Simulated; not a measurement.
System: Zr15TiS32 (cell with a defect).

Input

```
crystal:
  lattice:
    - [-7.3704166207, 6.3829680299, -6.7579082908]
    - [7.3704166206, 6.38296803, 6.7579082908]
    - [7.3704166207, -6.3829680299, -6.7579082908]
  atoms:
    - { symbol: Ti, position: [0.5, 0.0, 0.5], spin: 2.0 }
    - { symbol: Zr, position: [0.0, 0.0, 0.0] }
    - { symbol: Zr, position: [0.75, 0.125, 0.375] }
    - { symbol: Zr, position: [0.25, 0.125, 0.875] }
    - { symbol: Zr, position: [0.5, 0.25, 0.75] }
    - { symbol: Zr, position: [0.0, 0.25, 0.25] }
    - { symbol: Zr, position: [0.75, 0.375, 0.625] }
    - { symbol: Zr, position: [0.25, 0.375, 0.125] }
    - { symbol: Zr, position: [0.5, 0.5, 0.0] }
    - { symbol: Zr, position: [0.0, 0.5, 0.5] }
    - { symbol: Zr, position: [0.75, 0.625, 0.875] }
    - { symbol: Zr, position: [0.25, 0.625, 0.375] }
    - { symbol: Zr, position: [0.5, 0.75, 0.25] }
    - { symbol: Zr, position: [0.75, 0.875, 0.125] }
    - { symbol: Zr, position: [0.0, 0.75, 0.75] }
    - { symbol: Zr, position: [0.25, 0.875, 0.625] }
    - { symbol: S, position: [0.1904915253, 0.2083333333, 0.232158192] }
    - { symbol: S, position: [0.6904915253, 0.2083333333, 0.732158192] }
    - { symbol: S, position: [0.4404915253, 0.3333333333, 0.1071581919] }
    - { symbol: S, position: [0.9404915253, 0.3333333333, 0.607158192] }
    - { symbol: S, position: [0.1904915253, 0.4583333333, 0.4821581919] }
    - { symbol: S, position: [0.6904915253, 0.4583333333, 0.982158192] }
    - { symbol: S, position: [0.4404915253, 0.5833333333, 0.357158192] }
    - { symbol: S, position: [0.9404915253, 0.5833333333, 0.857158192] }
    - { symbol: S, position: [0.1904915253, 0.7083333333, 0.732158192] }
    - { symbol: S, position: [0.6904915253, 0.7083333333, 0.232158192] }
    - { symbol: S, position: [0.4404915253, 0.8333333333, 0.607158192] }
    - { symbol: S, position: [0.9404915253, 0.8333333333, 0.1071581919] }
    - { symbol: S, position: [0.1904915253, 0.9583333333, 0.982158192] }
    - { symbol: S, position: [0.4404915253, 0.0833333333, 0.857158192] }
    - { symbol: S, position: [0.6904915253, 0.9583333333, 0.482158192] }
    - { symbol: S, position: [0.9404915253, 0.0833333333, 0.357158192] }
    - { symbol: S, position: [0.5595084747, 0.1666666667, 0.392841808] }
    - { symbol: S, position: [0.0595084747, 0.1666666667, 0.892841808] }
    - { symbol: S, position: [0.8095084747, 0.2916666667, 0.267841808] }
    - { symbol: S, position: [0.3095084747, 0.2916666667, 0.767841808] }
    - { symbol: S, position: [0.5595084747, 0.4166666667, 0.642841808] }
    - { symbol: S, position: [0.0595084747, 0.4166666667, 0.1428418081] }
    - { symbol: S, position: [0.8095084747, 0.5416666667, 0.517841808] }
    - { symbol: S, position: [0.3095084747, 0.5416666667, 0.0178418081] }
    - { symbol: S, position: [0.5595084747, 0.6666666667, 0.892841808] }
    - { symbol: S, position: [0.0595084747, 0.6666666667, 0.392841808] }
    - { symbol: S, position: [0.8095084747, 0.7916666667, 0.767841808] }
    - { symbol: S, position: [0.3095084747, 0.7916666667, 0.2678418081] }
    - { symbol: S, position: [0.5595084747, 0.9166666667, 0.1428418081] }
    - { symbol: S, position: [0.8095084747, 0.0416666667, 0.0178418081] }
    - { symbol: S, position: [0.0595084747, 0.9166666667, 0.642841808] }
    - { symbol: S, position: [0.3095084747, 0.0416666667, 0.517841808] }
  host:
    lattice:
      - [3.6852083103, 0.0, 0.0]
      - [-1.8426041552, 3.191484015, 0.0]
      - [0.0, 0.0, 6.7579082908]
    atoms:
      - { symbol: Zr, position: [0.0, 0.0, 0.0] }
      - { symbol: S, position: [0.6666666667, 0.3333333333, 0.7856836161] }
      - { symbol: S, position: [0.3333333333, 0.6666666667, 0.2143163839] }
basis:
  ecutwfc: 420
  xc_grid: 2
kpoints:
  mp_grid: { grid: [2, 2, 2], shift: [0.5, 0.5, 0.5] }
hamiltonian:
  xc: pbe
scf:
  occupations: { method: gaussian, width: 0.01 }
output:
  forces: true
  stress: false
  eigenvalues: true
  populations: true
  charged_corrections:
    defect_position: [0.5, 0.0, 0.5]
    epsilon: [[53.0181, 0.0, 0.0], [0.0, 53.0181, 0.0], [0.0, 0.0, 3.7274]]
  write_density: true
  write_potential: true
  elf: true
  volumetric_format: npy
magnetization:
  spin_polarized: true
relax:
  adjacent_minimum: "off"
  f_tol: 0.025
  max_steps: 45
```

Launched as:

```sh
dft run input.yaml --threads 4 --pin off --max-ram 6144MiB --backend cpu --events-out ev --progress --plain --runs-dir out
```

The fields are those of the relaxed geometry.

The program warned that a starting moment wasn't kept; spin-polarised, but the moments vanished.

Level of theory: DFT PBE, scalar-relativistic, plane waves, PAW.

Question: Predict the valence pseudo-density and electron localisation function between the atoms.

Answer: Ti–S (2.47 Å): ρ at the midpoint is about 0.44 e/Å³; the ELF peaks at about 0.85 in the valence shell of S, 0.8 Å from its nucleus, and is about 0.50 at the midpoint.
Zr–S (2.57 Å): the density is about 0.43 e/Å³ at the midpoint; the ELF peaks at about 0.85 in the valence shell of S, 0.8 Å from its nucleus, and is about 0.40 at the midpoint.

Question: Does the calculation give a band gap?

Answer: It is gapped, with a Kohn–Sham gap of 1.1 eV at the computed k-points (the band edges may lie off the mesh, which would make the gap smaller).

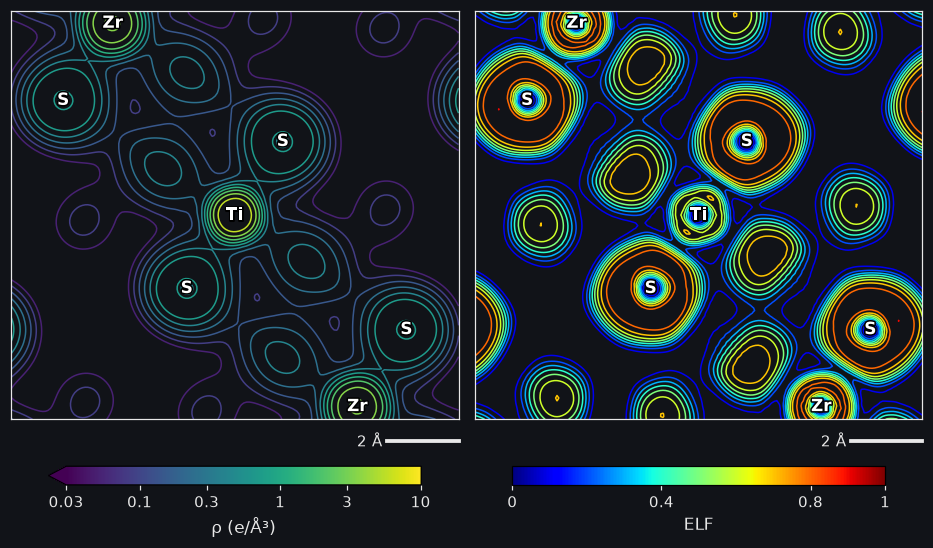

Computed valence pseudo-density and electron localisation function on the (11̄0) plane of the calculation cell, in this order. 

The PBE relaxation behind this (48 atoms in its input) took 4.4 min (wall time) on 4 threads of Intel Xeon Platinum 8375C (Ice Lake), with a peak memory of 4.8 GiB. The machine was shared, so the time is rough. The program was a development build.
